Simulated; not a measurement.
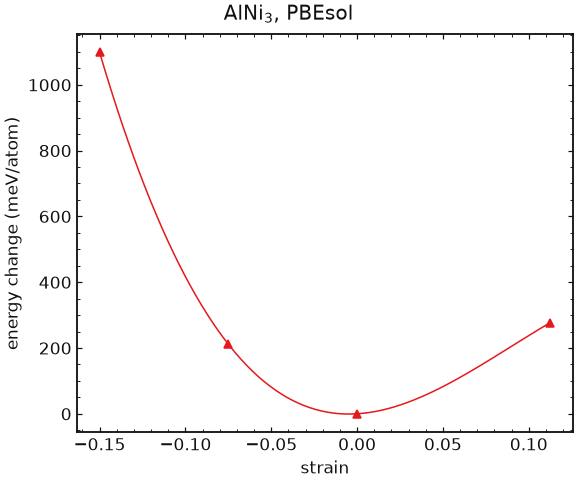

The figure shows the energy change against strain for AlNi₃, space group Pm-3m (No. 221).

Starting cell:
```xyz
4
Lattice="3.5191 0.0000 0.0000 0.0000 3.5191 0.0000 0.0000 0.0000 3.5191" Properties=species:S:1:pos:R:3 pbc="T T T"
Al    0.0000    0.0000    0.0000
Ni    0.0000    1.7595    1.7595
Ni    1.7595    0.0000    1.7595
Ni    1.7595    1.7595    0.0000
```

Calculation: homogeneous strain of a crystal along one Voigt pattern with engineering shear, fractional coordinates fixed, by plane-wave density functional theory with PAW datasets, free energies less that of the undisturbed cell; scalar-relativistic. Level: PBEsol, collinear spin.

| setting | value |
| --- | --- |
| wave cutoff | 420 eV |
| k mesh | 14×14×14 |
| occupations | Gaussian |
| smearing width | 0.15 eV |
| k shift | (0, 0, 0) (mesh steps) |
| start | relaxed |
| strain pattern | (1, 1, 0, 0, 0, 0) (xx yy zz yz xz xy with engineering shear) |

Does the undistorted structure sit at the bottom of the curve?

Answer. Yes: the energy rises on both sides of the starting structure, which is therefore a minimum along this path.

Caveats: state may not be the lowest.

The computed values:

```csv
strain,energy change (meV/atom)
-0.1500,1098
-0.0750,211
0.0000,0
0.1125,277
```

Timing: 4 of the runs behind this (PBEsol single point; inputs of 4 atoms) took 28 s to 2.7 min of wall time each, on one thread of Arm Neoverse V2. Launch command: `dft run input.yaml --threads 1 --pin off --max-ram 2560MiB --backend cpu --events-out ev --progress --plain --runs-dir out`. The hosts were shared, so the times are rough. The program was a development build.
